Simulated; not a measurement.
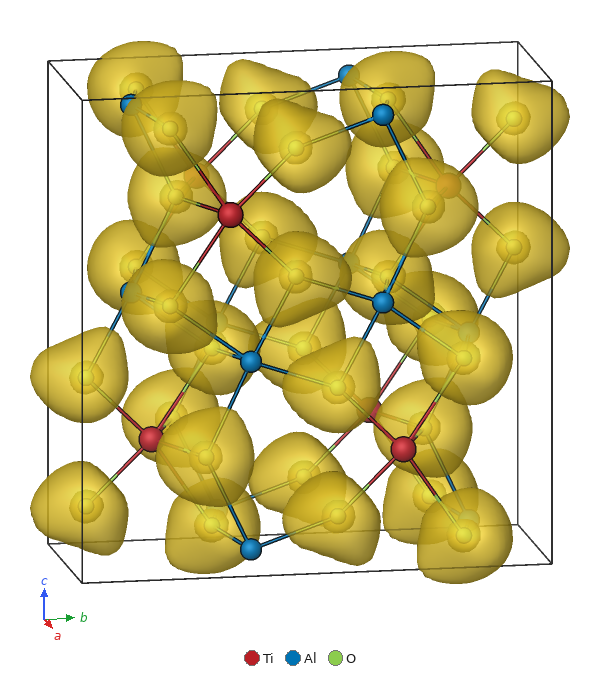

Figure 1: TiAl2O5. Isosurface of the ELF at 0.65 (yellow), seen slightly off an axis. Core shells and regions of very low density are left out. Sticks mark near contacts.

Space group Cmcm; a cell that goes back to a database of computed crystals (as listed there, or changed since), not necessarily the ambient phase; started from the database structure prototype, which need not be the ambient phase; computed pressure about 6 GPa in this cell; computed without spin polarisation.

These are results of an electronic-structure code, DFT, PBE, plane waves, PAW, not measurements.

### What do the ELF domains correspond to?

The ELF exceeds this value in 20 regions on O in which the atom's valence shell and bonds are merged, counted in one cell of 32 atoms. Any copies at cell faces, edges or corners count once.

Values along some short contacts:
Al–O (1.83 Å): the ELF peaks at about 0.85 in the valence shell of O, 0.6 Å from its nucleus, and is about 0.85 at the midpoint. Ti–O (1.83 Å): the ELF peaks at about 0.80 in the valence shell of O, 0.6 Å from its nucleus, and is about 0.25 at the midpoint: no shared electron pair shows on this line.

Run time: the PBE band structure behind this (16 atoms in its input) took 23 s of wall time on one NVIDIA H100 GPU, with 2 threads of AMD EPYC 7R13 (Zen 3). The host was shared, and the program was a development build.
